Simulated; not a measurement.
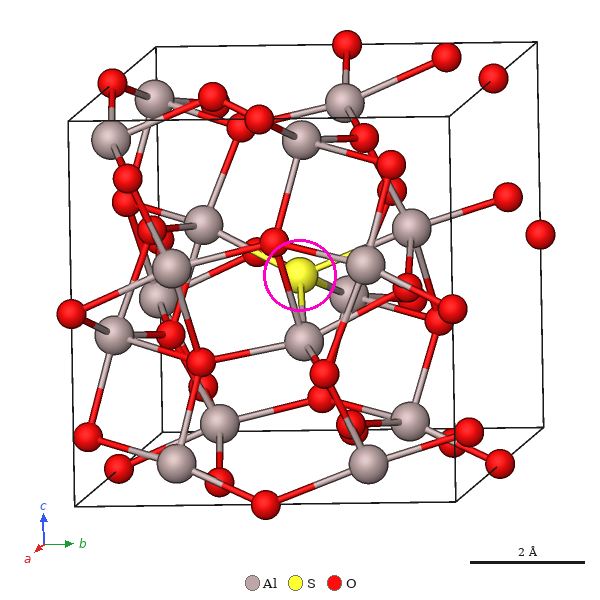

Drawn in the ball-and-stick manner and seen slightly off an axis. The frame is the supercell; atoms at its boundary are shown with their periodic copies. The host is Al2O3, in a cell of 40 sites, and the cell is neutral. A ring marks the defect's site.

### Spot the defect.

Sulfur on an oxygen site (a substitutional impurity). It is bonded to four Al at about 2.1 to 2.2 Å. Not all metal-metal contacts are counted.

The atoms were relaxed in the host's cell with DFT PBE, scalar-relativistic, plane waves, PAW.

Run time: the PBE relaxation behind this (40 atoms in its input) needed 25 s of wall time on 8 threads of Arm Neoverse V2, with a peak memory of 0.98 GiB. The machine was shared, and the program was a development build.
